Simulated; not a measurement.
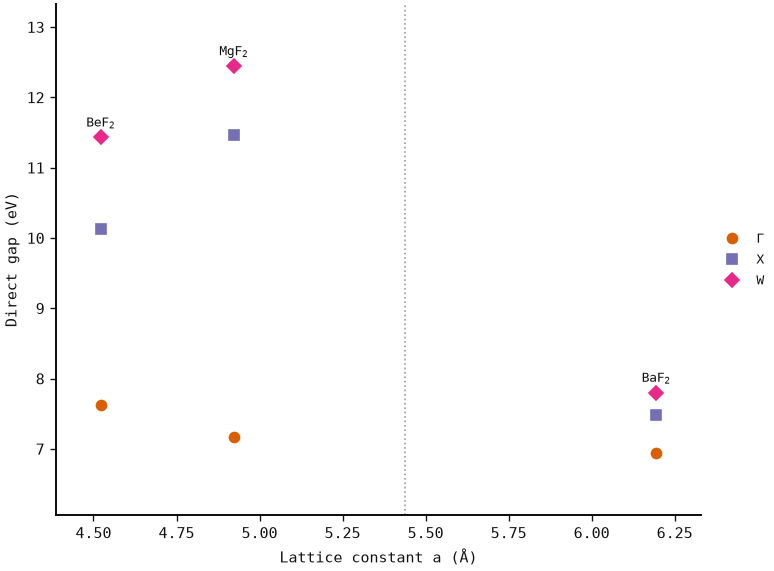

Direct gap at each named k point, for four fluorite-type crystals against the lattice constant, each in a cell relaxed with r2SCAN. All by the program with PBE, without spin-orbit coupling, no moments; potentials: built-in PAW set.

| compound | a (Å) | k mesh | Γ (eV) | X (eV) | W (eV) | smallest gap found (eV) |
| --- | --- | --- | --- | --- | --- | --- |
| BeF2 | 4.522 | 10×10×10 | 7.62 | 10.13 | 11.43 | 6.41 |
| MgF2 | 4.923 | 10×10×10 | 7.17 | 11.47 | 12.45 | 6.50 |
| BaF2 | 6.194 | 8×8×8 | 6.94 | 7.48 | 7.80 | 6.84 |

### CaF2 (a = 5.439 Å, dotted line) is left out. Estimate its value at Γ.

A straight line through the other values at Γ gives 7.16 eV. The run gives 7.63 eV at Γ, 8.16 eV at X and 8.58 eV at W, so the line misses by 0.47 eV: a straight line in the lattice constant doesn't capture this level.

### How does the value at Γ change from Be to Ba?

BeF2 7.62, MgF2 7.17, CaF2 7.63 and BaF2 6.94 eV: it doesn't move in one direction down the group.

LDA, GGA and most meta-GGA functionals understate gaps. BeF2: the cell was built by a generator and needn't be a form met in nature. The usual form of MgF2 is rutile. BaF2: spin-orbit coupling is left out, which matters for Ba. In BeF2, MgF2, CaF2 and BaF2 the smallest gap is indirect or lies off these points.

Wall times with 3 atoms in the input: PBE single point (2 runs), 0.47 to 0.5 s each on 4 threads; PBE band structure (2 runs), 0.8 to 2.5 s each on 2 threads. They ran on various AMD EPYC and Arm Neoverse processors (where recorded). Each time covers all that its run computed. Some hosts were shared, so the times are rough. The program was a development build.
